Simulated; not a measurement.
The input:

```
crystal:
  lattice:
    - [3.9818063029, 0.0, 0.0]
    - [0.0, 12.0820042002, 0.0]
    - [0.0, 0.0, 3.885978527]
  atoms:
    - { symbol: Bi, position: [0.3689741797, 0.8555187144, 0.5] }
    - { symbol: Bi, position: [0.6310258203, 0.1444812856, 0.5] }
    - { symbol: Bi, position: [0.8689741797, 0.6444812856, 0.0] }
    - { symbol: Bi, position: [0.1310258203, 0.3555187144, 0.0] }
    - { symbol: S, position: [0.0, 0.0, 0.0] }
    - { symbol: S, position: [0.5, 0.5, 0.5] }
    - { symbol: O, position: [0.4046552951, 0.747721928, 0.0] }
    - { symbol: O, position: [0.5953447049, 0.252278072, 0.0] }
    - { symbol: O, position: [0.9046552951, 0.752278072, 0.5] }
    - { symbol: O, position: [0.0953447049, 0.247721928, 0.5] }
basis:
  ecutwfc: 420
kpoints:
  mp_grid: { grid: [8, 4, 8] }
  band_path:
    path:
      - [[0.0, 0.0, 0.0], [0.5, 0.0, 0.0], [0.5, 0.5, 0.0], [0.0, 0.5, 0.0], [0.0, 0.0, 0.0], [0.0, 0.0, 0.5], [0.5, 0.0, 0.5], [0.5, 0.5, 0.5], [0.0, 0.5, 0.5], [0.0, 0.0, 0.5]]
      - [[0.5, 0.0, 0.0], [0.5, 0.0, 0.5]]
      - [[0.0, 0.5, 0.0], [0.0, 0.5, 0.5]]
      - [[0.5, 0.5, 0.0], [0.5, 0.5, 0.5]]
    npoints: 14
hamiltonian:
  xc: pbe
scf:
  occupations: { method: gaussian, width: 0.02 }
  n_extra_bands: 25
output:
  forces: true
  stress: true
  eigenvalues: true
  populations: true
  dos: { projected: true, de: 0.02, nscf_kmesh: { grid: [12, 6, 12] } }
  bader: true
  write_density: true
  write_potential: true
  elf: true
  volumetric_format: npy
```

Run as:
```bash
dft run input.yaml --threads 2 --pin off --max-ram 5120MiB --backend cpu --events-out ev --progress --plain --runs-dir out
```

What Bader charges does it give?

The Bader charges are Bi +1.70 e, S −1.07 e and O −1.17 e. Summed over the cell, Bi gives up most (6.8 e) and O takes most (4.7 e). S has the largest basins, 28.4 Å³ on average, and O the smallest, 12.7 Å³.

Spin-orbit coupling is left out, which matters for Bi.

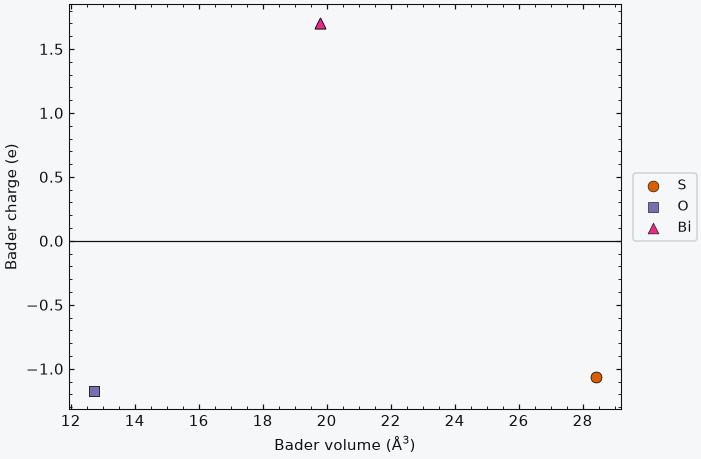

Bader charges of the atoms (positive: electrons lost), against the volumes of their basins.

The PBE single point behind this (10 atoms in its input) took 2.6 min on 2 threads of Arm Neoverse V2, with a peak memory of 1.6 GiB. The host was shared, and the program was a development build.
